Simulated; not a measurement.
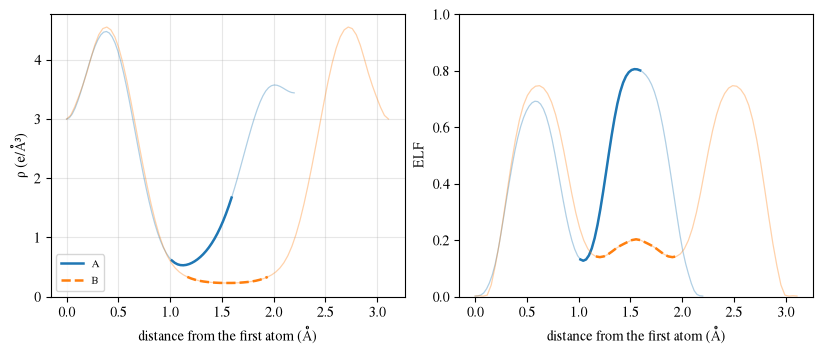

Figure. TaN. Valence charge density (pseudo) and ELF along straight lines between neighbouring atoms. Thin, pale parts lie inside the atomic spheres.

Space group Fm-3m.

Computed with DFT r2SCAN, scalar-relativistic, plane waves, PAW.

In a PAW calculation such maps are meaningful between the atoms, not at the nuclei.

> Which curve belongs to which contact (Ta–N and Ta–Ta)? The first atom named is at distance zero.

Curve A: Ta–N (2.20 Å): the density is about 0.53 e/Å³ at the midpoint; the ELF peaks at about 0.80 in the valence shell of N, 0.7 Å from its nucleus, and is about 0.15 at the midpoint: no shared electron pair shows on this line. Curve B: Ta–Ta (3.11 Å): ρ at the midpoint is about 0.23 e/Å³; the ELF is about 0.20 at the midpoint (no shared electron pair shows on this line).

A run of the r2SCAN single point behind this (2 atoms in its input) took 7.9 s (wall time) on 4 threads of Intel Xeon Platinum 8259CL (Skylake/Cascade Lake), with a peak memory of 0.62 GiB. The host was shared, so the time is rough. The program was a development build.
